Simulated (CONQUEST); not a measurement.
# Density-of-states run of AlN

The run: density-of-states run of AlN (F-43m, 4 atoms in the cell). Method and program: Kohn-Sham DFT of a periodic cell, LDA-GTH, PseudoDojo NC LDA, no spin polarisation (CONQUEST 1.3).

The structure derives from a Materials Project entry.

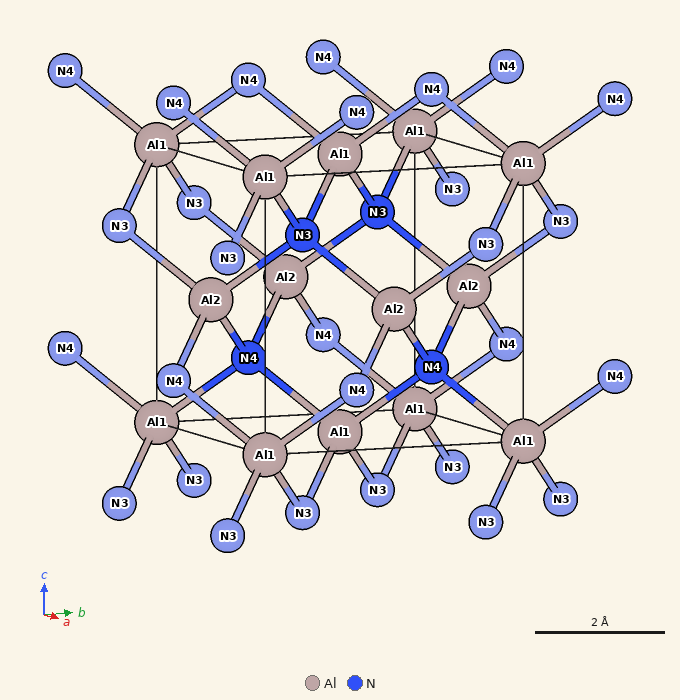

The input geometry (ball-and-stick view of the cell 2 times as large as that of the calculation, set on its symmetry axes, seen slightly off an axis; neighbours outside the cell are drawn fainter; atoms are numbered from 1 in the order of the input). Near neighbours in the crystal (not all of them lie inside the picture): Al has 4 N at 1.89 Å; N has 4 Al at 1.89 Å.

Input:
```
IO.Title AlN
IO.Coordinates coords.dat
IO.FractionalAtomicCoords T
IO.Iprint 2
IO.Iprint_init 1
General.NumberOfSpecies 2
General.PseudopotentialType hamann
General.FunctionalType 2
General.DifferentFunctional T
AtomMove.TypeOfRun static
AtomMove.FullStress T
Grid.GridCutoff 120
DM.SolutionMethod diagon
Diag.MPMesh T
Diag.GammaCentred T
Diag.MPMeshX 7
Diag.MPMeshY 7
Diag.MPMeshZ 5
Diag.kT 0.00183747
minE.SCTolerance 1e-6
SC.MaxIters 100
IO.AtomChargeOutput T
IO.writeDOS T
IO.write_proj_DOS T
%block ChemicalSpeciesLabel
1 26.980 Al
2 14.010 N
%endblock
```

Machine: 1 thread of Intel Xeon (Sapphire Rapids), 16 GiB of memory available, shared host.

Command:
```bash
Conquest, then PostProcessCQ with the Process lines added to Conquest_input
```

The program's output:
```
Simulation cell dimensions:     5.8367 a0 x     5.8367 a0 x     8.2543 a0

      Atomic coordinates (a0)
         Atom         X         Y         Z  Species
            1    0.0000    0.0000    0.0000        1
            2    2.9183    2.9183    4.1271        1
            3    0.0000    2.9183    6.1907        2
            4    2.9183    0.0000    2.0636        2

         Monkhorst-Pack mesh:   7 x   7 x   5 gamma-centred
        This calculation includes non-local pseudopotentials,
         with a maximum core radius of      8.23709393

    Job title: AlN
    Job to be run: static calculation

    Ground state search:
      Support functions represented with PAO basis
      1:1 PAO to SF mapping
      Non-spin-polarised electrons
      Solving for the K matrix using diagonalisation
      Using Fermi-Dirac smearing

    Integration grid size:     32 x   32 x   48

    Integration grid spacing:  0.182 a0 x 0.182 a0 x 0.172 a0

    Number of species:  2
    --------------------------------------------------------
    |   #  mass (au)  Charge (e)  SF Rad (a0)  NSF  Label  |
    --------------------------------------------------------
    |   1     26.980       3.000        8.573    9  Al     |
    |   2     14.010       5.000        5.837    9  N      |
    --------------------------------------------------------
          SCF tolerance:                 0.00000100
          SCF iterations:               100

    The functional used will be LDA GTH96

           radial cut-off to be used is taken to be max PAO cut-off radius for this species:    8.237094

           greatest ang. mom. for making density from PAOs:  2

           radial cut-off to be used is taken to be max PAO cut-off radius for this species:    5.483972

           greatest ang. mom. for making density from PAOs:  2
    Minimum blocs/proc is      768. Maximum blocs/proc is      768
    set_atom_dens: In set_atomic_density, electrons :      16.000000000000
 matrix_size & matrix_size_padH =           36          36

    Screened ion int: energy:     -16.803475276511 Ha

    new_SC_potl: Starting.  Tolerance:  0.10000E-05

    PulayMixSC: Starting Pulay mixing, A_up =  0.500 A_dn =  0.500
    PulayMixSC: Spin non-polarised calculation.
          Harris-Foulkes Energy            :       -25.771326682498486 Ha
          (TS=0 as O(N) or entropic contribution is negligible)
          DFT Total Energy                 :       -25.393319776950726 Ha
          Total number of electrons        :        15.999999999999254
    PulayMixSC: Pulay iteration     1 residual:              0.17809E-01
          Harris-Foulkes Energy            :       -25.640265755492333 Ha
          (TS=0 as O(N) or entropic contribution is negligible)
          DFT Total Energy                 :       -25.597151953740042 Ha
          Total number of electrons        :        16.000004313522091
    PulayMixSC: Pulay iteration     2 residual:              0.81413E-02
          Harris-Foulkes Energy            :       -25.623893204007686 Ha
          (TS=0 as O(N) or entropic contribution is negligible)
          DFT Total Energy                 :       -25.623056083366453 Ha
          Total number of electrons        :        16.000003522952859
    PulayMixSC: Pulay iteration     3 residual:              0.21893E-02
          Harris-Foulkes Energy            :       -25.623142133480656 Ha
          (TS=0 as O(N) or entropic contribution is negligible)
          DFT Total Energy                 :       -25.623136804800499 Ha
          Total number of electrons        :        16.000004548883350
    PulayMixSC: Pulay iteration     4 residual:              0.11486E-03
          Harris-Foulkes Energy            :       -25.623138463227846 Ha
          (TS=0 as O(N) or entropic contribution is negligible)
          DFT Total Energy                 :       -25.623138448138135 Ha
          Total number of electrons        :        16.000004589562828
    PulayMixSC: Pulay iteration     5 residual:              0.87448E-05
          Harris-Foulkes Energy            :       -25.623138449458402 Ha
          (TS=0 as O(N) or entropic contribution is negligible)
          DFT Total Energy                 :       -25.623138449375048 Ha
          Total number of electrons        :        16.000004701855744
    PulayMixSC: Pulay iteration     6 residual:              0.45943E-06
    PulayMixSC: Reached SCF tolerance of  0.45943E-06 after      6 iterations
      | Number of electrons      =        16.000005
      |* band energy as 2Tr[K.H] =        -8.345241987418468 Ha
      |  screened ion-ion energy =       -16.803475276510682 Ha
      |  Ha correction           =        -1.194500640316780 Ha
      |  XC correction           =         0.720077880789782 Ha
      |* Harris-Foulkes energy   =       -25.623138449458402 Ha
      |* DFT total energy        =       -25.623138449375048 Ha
      |  estimated accuracy      =        -0.000000000083354 Ha
    get_E_and_F: Change in energy during last step of electronic optimisation:  0.13769E-07

    BIBLIOGRAPHY: Please consider citing the following references in the conquest.bib file

    CONQUEST:         Bowler2002pt, Miyazaki2004, Nakata2020
    Basis:            Bowler2019
    DM:               Bowler:2006xr
    Pseudopotentials: Hamann2013, Bowler2019

    Warnings written to file Conquest_warnings; please check
```

File PostProcessCQ.log:
```
CONQUEST charge density conversion and STM image simulation

D. R. Bowler (UCL) and A. Nakata (NIMS)

  Creating projected density of states (pDOS); also generating DOS

  Calculating density of states (DOS)
    Reading k-points from eigenvalues file, not setting from input file
    Fermi level:     -0.27564 Ha   (=    -7.501 eV)
  Reading bands between   -0.100E+13Ha and    0.100E+13Ha
  Bands     1 to    36 were written out by CONQUEST
  DOS lower limit set by user:     -0.72560 Ha
  DOS upper limit set by user:      0.07440 Ha
  Sigma set by user:     0.002000 Ha
  Dividing DOS into   501 bins of width     0.001632 Ha
 iDOS_low is    1.9999999985999866
  DOS between      -0.734 Ha and Ef integrates to       12.000 electrons
  DOS between      -0.734 Ha and       0.082 Ha integrates to       19.654 electrons

  Calculating projected density of states (DOS)
    Resolving in l
    Producing pDOS for all atoms in cell
  Opening block file: hilbert_make_blk.dat
  Original run on        1 processors
  Results of integrating pDOS between      -0.734 and       0.082 Ha (electrons per atom).
       Atom       Total        l=0        l=1        l=2
          1       1.723      0.541      0.761      0.420
          2       1.723      0.541      0.761      0.420
          3       4.277      0.058      4.216      0.004
          4       4.277      0.058      4.216      0.004
  Integrated pDOS:      12.000 electrons
```

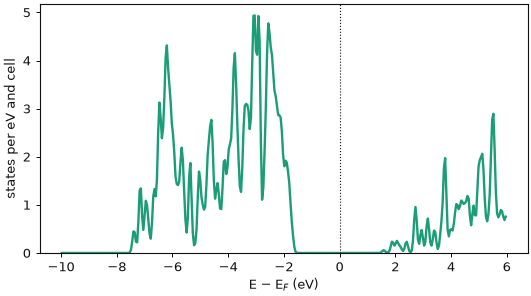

Density of states from the levels on the mesh of the run, whose fine structure reflects that mesh, with energies from the Fermi level of the run. At the top of the window the curve may fall because the computed bands end.

Summary:

```tsv
quantity	value
outcome	converged
space group (tolerance 0.01 Å)	F-43m (216)
electrons treated	16
free energy	−697.2411 eV
Fermi energy of the self-consistent step	−7.501 eV
gap on the k-point mesh	3.29 eV
wall time	31 s
peak memory	0.36 GiB
```

Notes:

Further notes kept with the run: read_and_write: Functional in input file differs to pseudopotential but proceeding: 2 -1012. Points of doubt noted for this run: small atomic basis.
